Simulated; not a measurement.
System: WS$_{2}$.

The calculation's input:

```
crystal:
  lattice:
    - [3.1829541699, 0.0, 0.0]
    - [-1.591477085, 2.7565191702, 0.0]
    - [0.0, 0.0, 28.53221786]
  atoms:
    - { symbol: W, position: [0.66666667, 0.33333333, 0.65928643] }
    - { symbol: W, position: [0.33333333, 0.66666667, 0.88553378] }
    - { symbol: W, position: [0.33333333, 0.66666667, 0.43436168] }
    - { symbol: S, position: [0.66666667, 0.33333333, 0.94018573] }
    - { symbol: S, position: [0.66666667, 0.33333333, 0.48903042] }
    - { symbol: S, position: [0.33333333, 0.66666667, 0.71395221] }
    - { symbol: S, position: [0.66666667, 0.33333333, 0.83084828] }
    - { symbol: S, position: [0.66666667, 0.33333333, 0.37971025] }
    - { symbol: S, position: [0.33333333, 0.66666667, 0.60462521] }
basis:
  ecutwfc: 420
kpoints:
  mp_grid: { grid: [12, 12, 1] }
hamiltonian:
  xc: pbe
  dispersion: d3bj
scf:
  occupations: { method: gaussian, width: 0.02 }
output:
  forces: true
  stress: true
  eigenvalues: true
  write_density: true
  write_potential: true
  elf: true
  volumetric_format: npy
relax:
  adjacent_minimum: "off"
  f_tol: 0.005
  max_steps: 80
  cell: { stress_tol: 0.05 }
```

Run with:

```sh
dft run input.yaml --threads 1 --pin off --max-ram 3072MiB --backend cpu --events-out ev --progress --plain --runs-dir out
```

Below, planes, directions and counts refer to the conventional cell (a = 3.15 Å, b = 3.15 Å, c = 18.81 Å, α = 90.00°, β = 90.00°, γ = 120.00°).

The fields are those of the run's last geometry, not of the input's.

Space group P-6m2; a cell that goes back to a database of computed crystals (as listed there, or changed since), not necessarily the ambient phase.

Level of theory: DFT PBE+D3(BJ), scalar-relativistic, plane waves, PAW.

> What will maps of the valence pseudo-density and electron localisation function show?

W–S (2.41 Å): ρ at the midpoint is about 0.63 e/Å³; the ELF peaks at about 0.85 in the valence shell of S, 0.8 Å from its nucleus, and is about 0.50 at the midpoint.

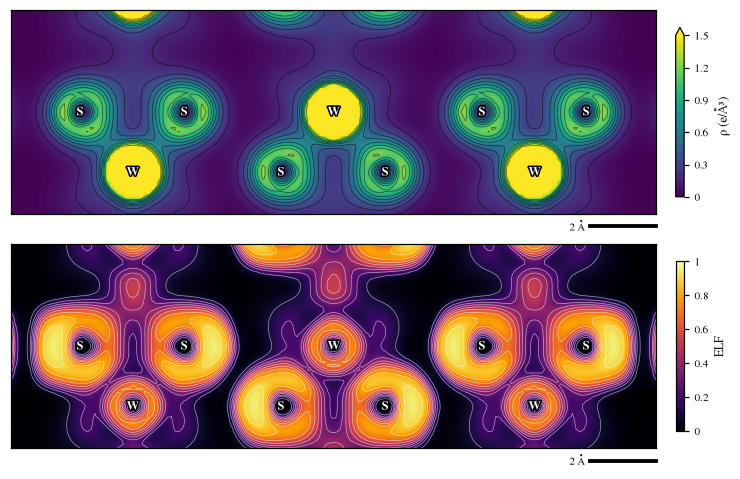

Computed valence pseudo-density and electron localisation function on the (110) plane of the conventional cell, in this order. 

The density is the valence pseudo-density of a PAW calculation; it isn't the true density close to the nuclei.
